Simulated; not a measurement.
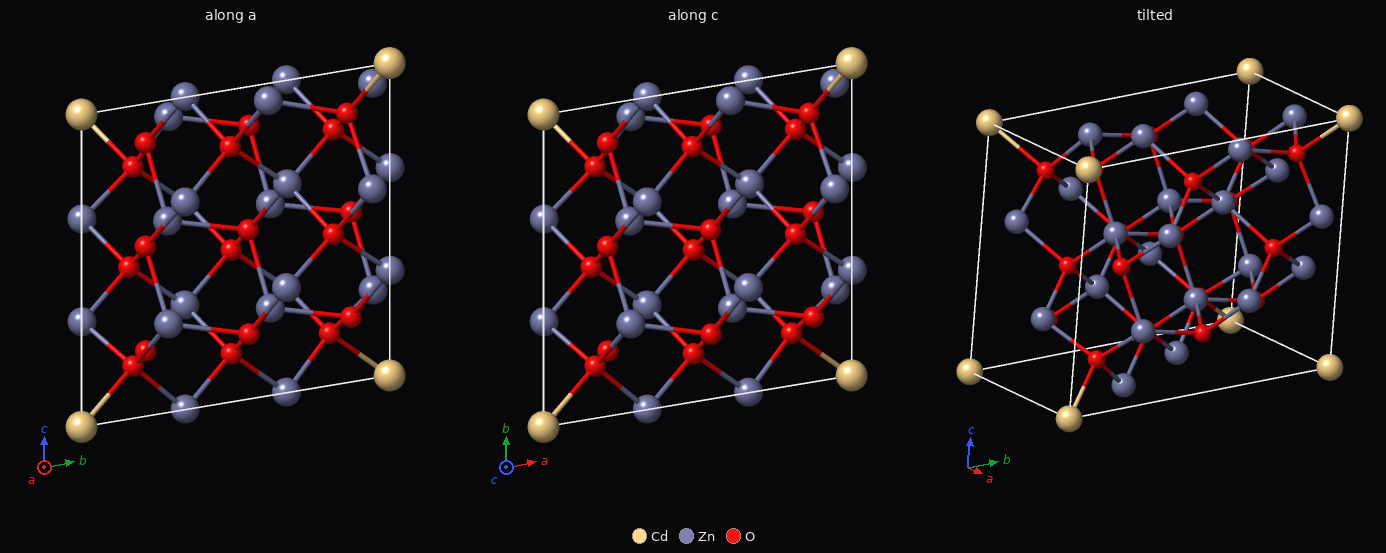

The figure gives a ball-and-stick picture of the atoms, viewed along the a axis, along the c axis and slightly off an axis. Thin lines show the simulation cell, with boundary atoms drawn in all their periodic places. Cell: a = 7.764 Å, b = 7.764 Å, c = 7.764 Å, α = 78.63°, β = 78.63°, γ = 78.63°.

- Formula: Zn17CdO18.
- The cell comprises 1 formula unit: 17 Zn, 1 Cd, 18 O.
- Each Cd is bonded to four O in a tetrahedral arrangement at about 2.2 Å. Each Zn has four O in a tetrahedral arrangement at about 2.0 Å.
- The bonds build a three-dimensional framework.

Source of the structure: a structure listed in the Materials Project, repeated into a supercell with a point defect put in. The atoms were relaxed in a fixed cell with DFT PBE, scalar-relativistic, plane waves, PAW.

The PBE relaxation behind this (36 atoms in its input) took 3.1 min of wall time on 4 threads of Arm Neoverse V2, with a peak memory of 2.1 GiB. The host was shared, and the program was a development build.
